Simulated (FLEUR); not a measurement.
**A series of single points on Ge**

System: Ge (P6₃/mmc, 4 atoms in the cell).
Method: Kohn-Sham DFT of a periodic cell, LDA, all-electron, no spin polarisation (FLEUR MaX-R8.1 (later development tree)).

The 5 runs differ only in the geometry, by an even scaling of the cell at fixed fractional positions. The structure derives from a Materials Project entry.

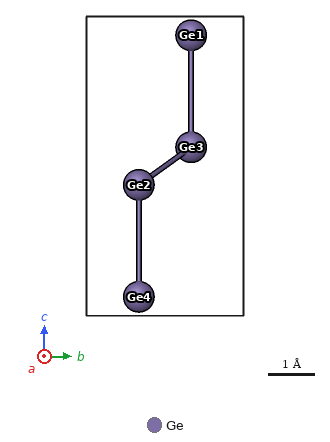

Figure 1. The structure of run 3 (ball-and-stick view of the cell of the calculation, along the a axis; atoms are numbered from 1 in the order of the input). An atom can appear more than once, as a periodic image.

### Input of run 3
```
<?xml version="1.0" encoding="UTF-8" standalone="no"?>
<fleurInput fleurInputVersion="0.39">
   <comment>
      Ge                                                                                                  
   </comment>
   <calculationSetup>
      <cutoffs Kmax="4.71" Gmax="14.6" GmaxXC="14.6" numbands="0"/>
      <scfLoop itmax="60" minDistance="0.00001" maxIterBroyd="15" imix="Anderson" alpha="0.05" precondParam="0.0" spinf="2.0" sdNocoIR="T"/>
      <coreElectrons ctail="T" frcor="F" kcrel="0" coretail_lmax="0"/>
      <xcFunctional name="vwn" relativisticCorrections="F"/>
      <magnetism jspins="1"/>
      <soc l_soc="F" theta="0.0" phi="0.0" spav="F"/>
      <expertModes spex="0" secvar="F"/>
      <geometryOptimization l_f="F" forcealpha="1.0" forcemix="BFGS" epsdisp="0.00001" epsforce="0.00001"/>
      <ldaU l_linMix="F" mixParam="0.05" spinf="1.0"/>
   </calculationSetup>
   <cell>
      <bzIntegration valenceElectrons="88.0" mode="hist" fermiSmearingEnergy="0.00183747">
         <kPointListSelection listName="default-1"/>
         <!-- k-points included here -->
         <xi:include xmlns:xi="http://www.w3.org/2001/XInclude" href="kpts.xml"> </xi:include>
      </bzIntegration>
      <!-- symmetry operations included here -->
      <xi:include xmlns:xi="http://www.w3.org/2001/XInclude" href="sym.xml"> </xi:include>
      <bulkLattice scale="1.0000000000">
         <bravaisMatrix>
            <row-1>    7.5543424030371860     0.0000000000000000     0.0000000000000000</row-1>
            <row-2>   -3.7771712016130796     6.5422524300416010     0.0000000000000000</row-2>
            <row-3>    0.0000000000000000     0.0000000000000000    12.4710169182241923</row-3>
         </bravaisMatrix>
      </bulkLattice>
   </cell>
   <atomSpecies>
      <species name="Germanium (Ge)" element="Ge" atomicNumber="32">
         <mtSphere radius="2.08" gridPoints="711" logIncrement="0.017"/>
         <atomicCutoffs lmax="9" lnonsphr="9"/>
         <electronConfig flipSpins="F">
            <coreConfig>(1s1/2) (2s1/2) (2p1/2) (2p3/2)</coreConfig>
            <valenceConfig>(3s1/2) (3p1/2) (3p3/2) (4s1/2) (3d3/2) (3d5/2) (4p1/2) (4p3/2)</valenceConfig>
            <stateOccupation state="(4p1/2)" spinUp="0.333333" spinDown="0.333333"/>
            <stateOccupation state="(4p3/2)" spinUp="0.666667" spinDown="0.666667"/>
         </electronConfig>
         <energyParameters s="4" p="4" d="3" f="4"/>
         <lo type="SCLO" l="0" n="3" eDeriv="0"/>
         <lo type="SCLO" l="1" n="3" eDeriv="0"/>
         <lo type="SCLO" l="1" n="3" eDeriv="1"/>
         <lo type="HELO" l="2" n="4" eDeriv="0"/>
         <lo type="HELO" l="2" n="4" eDeriv="1"/>
         <lo type="SCLO" l="3" n="4" eDeriv="2"/>
      </species>
   </atomSpecies>
   <atomGroups>
      <atomGroup species="Germanium (Ge)">
         <relPos label="                   1">1.000/3.000 -1.000/3.000 -.0629012500</relPos>
         <relPos label="                   2">-1.000/3.000 1.000/3.000 .4370987500</relPos>
         <relPos label="                   3">1.000/3.000 -1.000/3.000 -.4370987500</relPos>
         <relPos label="                   4">-1.000/3.000 1.000/3.000 .0629012500</relPos>
         <force calculate="T" relaxXYZ="TTT"/>
      </atomGroup>
   </atomGroups>
   <output dos="F" band="F" slice="F">
      <checks vchk="F" cdinf="F"/>
      <bandDOS minEnergy="-.5*Htr" maxEnergy="0.5*Htr" sigma="0.015" storeEVData="T"/>
      <vacuumDOS vacdos="F" integ="F" star="F" nstars="0" locx1="0.0" locy1="0.0" locx2="0.0" locy2="0.0" nstm="0" tworkf="0.0"/>
      <unfoldingBand unfoldBand="F" supercellX="1" supercellY="1" supercellZ="1"/>
      <plotting iplot="0" polar="F">
         <plot TwoD="T" vec1="  1.0  0.0  0.0" vec2="  0.0  1.0  0.0" vec3="  0.0  0.0  1.0" zero="  0.0  0.0  0.0" file="plot"/>
      </plotting>
      <chargeDensitySlicing numkpt="0" minEigenval="0.0" maxEigenval="0.0" nnne="0" pallst="F"/>
      <specialOutput eonly="F"/>
      <moessbauerParams electricFieldGradient="T" isomerShift="T" coreHyperfine="T" valenceHyperfine="T"/>
      <magneticCircularDichroism mcd="F" energyLo="-10.0" energyUp="0.0"/>
   </output>
  <!-- We include the file relax.xml here to enable relaxations (see documentation) -->
  <xi:include xmlns:xi="http://www.w3.org/2001/XInclude" href="relax.xml"> <xi:fallback/> </xi:include>
</fleurInput>
```

Command:
```bash
inpgen -f crystal.txt -profile fastHighL; fleur_MPI
```

Run 4 has the same physical settings and fractional positions; its lattice vectors (Å) are:
```
   4.050192    0.000000    0.000000
  -2.025096    3.507569    0.000000
   0.000000    0.000000    6.686222
```

### Results, with one run withheld

```csv
run,volume per atom (Å³),"free energy per atom, from the lowest run given (meV)",gap on the mesh (eV)
1,21.463,4.59,0.00
2,21.920,0.00,0.00
3,22.833,3.64,0.15
4,23.747,?,?
5,24.203,34.76,0.00
```

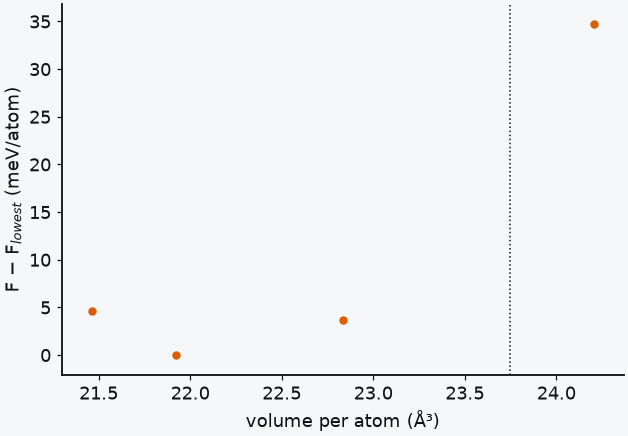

Figure 2. Free energy per atom of the runs given; the dotted line marks run 4.

Estimate the energy of run 4 from the others.

A quadratic polynomial in V^(−2/3) (the Birch–Murnaghan form), fitted to the 4 runs given, misses them by at most 0.04 meV per atom. With x = V^(−2/3) − 0.12523 Å⁻², it reads F = 0.96365 − 2036.3 x + 6.7846e+05 x² (meV per atom). At run 4 it gives 21.41 meV per atom, and the run itself gives 21.42. The fit has its minimum at 22.165 Å³ per atom, where V d²F/dV² gives 70 GPa. Cell shape and fractional positions are held, so this is the stiffness under even scaling; the relaxed bulk modulus wasn't computed. The gap on the mesh lies between 0.00 eV (run 1) and 0.15 eV (run 3); run 4 has 0.00 eV. These are gaps of this functional on this mesh, which can miss the band edges; they aren't the measured gap.

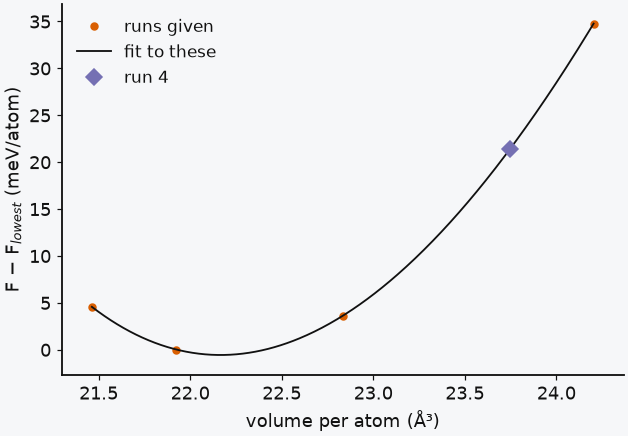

Figure 3. The fit and the withheld run.

### Output (run 4)
```
Welcome to FLEUR        (www.flapw.de)
      MaX-Release 8.1          (www.max-centre.eu)

 ========== k-point set info ==========
 Selected k-point list: default-1
 k-point list type: mesh
 8 x 8 x 4
 Number of k points: 30

 ------------Calculation Setup---------------------------
 Number of MPI-tasks      :            1
 Number of PE/node        :            1
 Number of OMP-threads    :            1
 Most efficient MPI parallelization for:
           1           2           3           5           6          10          15          30
 Additional eigenvalue parallelization possible
 Number of basis functions:         1338
 Approximate size of matrices (H+S) per k-point:         0.027 GB
 --------------------------------------------------------

 Iteration:     1   Distance:       6.15674312 me/bohr^3

 Iteration:     2   Distance:       5.75200227 me/bohr^3

 Iteration:     3   Distance:       2.17030885 me/bohr^3

 Iteration:     4   Distance:       0.35483068 me/bohr^3

 Iteration:     5   Distance:       0.37269082 me/bohr^3

 Iteration:     6   Distance:       0.04161472 me/bohr^3

 Iteration:     7   Distance:       0.04168409 me/bohr^3

 Iteration:     8   Distance:       0.00908794 me/bohr^3

 Iteration:     9   Distance:       0.00377027 me/bohr^3

 Iteration:    10   Distance:       0.00274035 me/bohr^3

 Iteration:    11   Distance:       0.00017555 me/bohr^3

 Iteration:    12   Distance:       0.00000776 me/bohr^3

 ********************************************************************
 Run finished successfully
 Stop message:
   all done
 ********************************************************************
```

Cost: 5 timed runs behind this (LDA equation of state; inputs of 4 atoms) took 3.3 to 4 min of wall time each (median 3.7 min), on one thread of Arm Neoverse V2. The hosts were shared with other jobs, which can slow a run.
